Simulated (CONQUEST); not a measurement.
**Run report: Be, band-structure run**

The run: band-structure run of Be (P6₃/mmc, 4 atoms in the cell). Method and program: Kohn-Sham DFT of a periodic cell, RPBE, PseudoDojo NC PBE, spin-polarised (CONQUEST 1.3).

The structure derives from an entry of the Crystallography Open Database. It belongs to a series of runs on one base structure; here: volume scaled by 1.04.

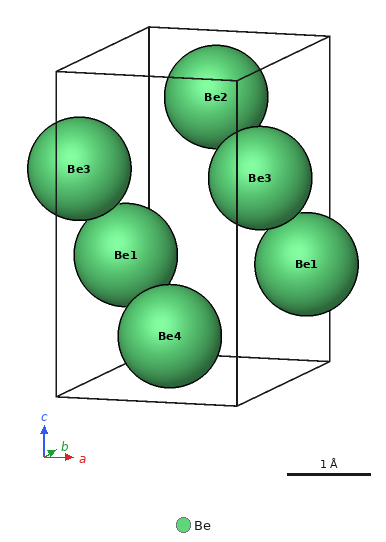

**Figure 1.** The structure (spheres-only view of the cell of the calculation, seen slightly off an axis; atoms are numbered from 1 in the order of the input).

Key numbers:

| quantity | value |
| --- | --- |
| outcome | converged |
| space group (tolerance 0.01 Å) | P6₃/mmc (194) |
| electrons treated | 16 |
| Fermi energy of the self-consistent step | −7.752 eV |
| gap on the band path | 0.00 eV |
| net moment of the cell | 0.00 μB |
| hardware | 1 thread of Intel Xeon (Granite Rapids), 192 GiB of memory available, shared host |
| wall time | 13 s |
| peak memory | 0.31 GiB |

Remarks:

Further notes kept with the run: read_and_write: Functional in input file differs to pseudopotential but proceeding: 103 101. Points of doubt noted for this run: potential of other functional.

Input file:
```
IO.Title Be
IO.Coordinates coords.dat
IO.FractionalAtomicCoords T
IO.Iprint 2
IO.Iprint_init 1
General.NumberOfSpecies 4
General.PseudopotentialType hamann
General.FunctionalType 103
General.DifferentFunctional T
AtomMove.TypeOfRun static
AtomMove.FullStress T
Grid.GridCutoff 120
DM.SolutionMethod diagon
Diag.MPMesh F
Diag.kT 0.00183747
minE.SCTolerance 1e-6
SC.MaxIters 100
Spin.SpinPolarised T
Spin.FixSpin F
SC.LinearMixingFactor 0.3
SC.MaxPulay 8
minE.SelfConsistent F
General.LoadRho T
Diag.KspaceLines T
Diag.NumKptLines 12
Diag.NumKpts 10
IO.writeDOS T
%block ChemicalSpeciesLabel
1 9.010 Be_1
2 9.010 Be_2
3 9.010 Be_3
4 9.010 Be_4
%endblock
%block Be_1
Atom.SpinNeUp 1.7450
Atom.SpinNeDn 2.2550
%endblock
%block Be_2
Atom.SpinNeUp 2.3000
Atom.SpinNeDn 1.7000
%endblock
%block Be_3
Atom.SpinNeUp 1.9250
Atom.SpinNeDn 2.0750
%endblock
%block Be_4
Atom.SpinNeUp 2.1050
Atom.SpinNeDn 1.8950
%endblock
%block Diag.KpointLines
0.000000 0.000000 0.000000
0.500000 0.000000 0.000000
0.500000 0.000000 0.000000
0.500000 0.500000 0.000000
0.500000 0.500000 0.000000
0.000000 0.500000 0.000000
0.000000 0.500000 0.000000
0.000000 0.000000 0.000000
0.000000 0.000000 0.000000
0.000000 0.000000 0.500000
0.000000 0.000000 0.500000
0.500000 0.000000 0.500000
0.500000 0.000000 0.500000
0.500000 0.500000 0.500000
0.500000 0.500000 0.500000
0.000000 0.500000 0.500000
0.000000 0.500000 0.500000
0.000000 0.000000 0.500000
0.000000 0.500000 0.000000
0.000000 0.500000 0.500000
0.500000 0.000000 0.500000
0.500000 0.000000 0.000000
0.500000 0.500000 0.000000
0.500000 0.500000 0.500000
%endblock
```

Run as:
```bash
Conquest (self-consistent run, then this one in the same folder)
```

Output:
```
Simulation cell dimensions:     4.3754 a0 x     6.8623 a0 x     7.5785 a0

      Atomic coordinates (a0)
         Atom         X         Y         Z  Species
            1    0.0000    5.1467    2.5262        1
            2    2.1877    5.1467    6.3154        2
            3    0.0000    1.7156    5.0523        3
            4    2.1877    1.7156    1.2631        4
    Using
        This calculation includes non-local pseudopotentials,
         with a maximum core radius of      8.12093677

    Job title: Be
    Job to be run: static calculation

    Ground state search:
      Support functions represented with PAO basis
      1:1 PAO to SF mapping
      Spin-polarised electrons; population difference free
      Solving for the K matrix using diagonalisation
      Using Fermi-Dirac smearing

    Integration grid size:     24 x   36 x   40

    Integration grid spacing:  0.182 a0 x 0.191 a0 x 0.189 a0

    Number of species:  4
    --------------------------------------------------------
    |   #  mass (au)  Charge (e)  SF Rad (a0)  NSF  Label  |
    --------------------------------------------------------
    |   1      9.010       4.000        8.387    6  Be_1   |
    |   2      9.010       4.000        8.387    6  Be_2   |
    |   3      9.010       4.000        8.387    6  Be_3   |
    |   4      9.010       4.000        8.387    6  Be_4   |
    --------------------------------------------------------

    The functional used will be GGA RPBE99

           radial cut-off to be used is taken to be max PAO cut-off radius for this species:    8.120937

           greatest ang. mom. for making density from PAOs:  1

           radial cut-off to be used is taken to be max PAO cut-off radius for this species:    8.120937

           greatest ang. mom. for making density from PAOs:  1

           radial cut-off to be used is taken to be max PAO cut-off radius for this species:    8.120937

           greatest ang. mom. for making density from PAOs:  1

           radial cut-off to be used is taken to be max PAO cut-off radius for this species:    8.120937

           greatest ang. mom. for making density from PAOs:  1
    Minimum blocs/proc is      540. Maximum blocs/proc is      540
    set_atom_dens: In set_atomic_density, electrons (spin=1):       8.075000000000
    set_atom_dens: In set_atomic_density, electrons (spin=2):       7.925000000000
 matrix_size & matrix_size_padH =           24          24

    Screened ion int: energy:     -23.147491738943 Ha

          Harris-Foulkes Energy            :       -55.881942782812999 Ha
          GroundState Energy (E-(1/2)TS)   :       -55.882026580187194 Ha
          Free Energy (E-TS)               :       -55.882110377561389 Ha
          DFT Total Energy                 :       -55.894139822821032 Ha
          Total number of electrons        :        16.000014063152236
          Number of electrons spin up      :         7.999996385108774
          Number of electrons spin down    :         8.000017678043461
          Spin polarisation (NeUP - NeDN)  :        -0.000021292934687
      | Number of electrons (u/d)=         7.999996        8.000018
      |* band energy as 2Tr[K.H] =       -35.755907271372095 Ha
      |  screened ion-ion energy =       -23.147491738942829 Ha
      |  Ha correction           =         0.258832507841715 Ha
      |  XC correction           =         2.762623719660207 Ha
      | GS Energy as E-(1/2)TS   =       -55.882026580187194 Ha
      | Free Energy as E-TS      =       -55.882110377561389 Ha
      |* Harris-Foulkes energy   =       -55.881942782812999 Ha
      |* DFT total energy        =       -55.894139822821032 Ha
      |  estimated accuracy      =         0.012197040008033 Ha
    get_E_and_F: Change in energy during last step of electronic optimisation:  0.00000E+00

    BIBLIOGRAPHY: Please consider citing the following references in the conquest.bib file

    CONQUEST:         Bowler2002pt, Miyazaki2004, Nakata2020
    Basis:            Bowler2019
    DM:               Bowler:2006xr
    Pseudopotentials: Hamann2013, Bowler2019
    XC functional:    Hammer1999

    Warnings written to file Conquest_warnings; please check
```

File coords.dat:
```
    4.3754211978     0.0000000000     0.0000000000
    0.0000000000     6.8622870754     0.0000000000
    0.0000000000     0.0000000000     7.5784518180
4
  0.0000000000   0.7500000000   0.3333333330 1 T T T
  0.5000000000   0.7500000000   0.8333333330 2 T T T
  0.0000000000   0.2500000000   0.6666666670 3 T T T
  0.5000000000   0.2500000000   0.1666666670 4 T T T
```
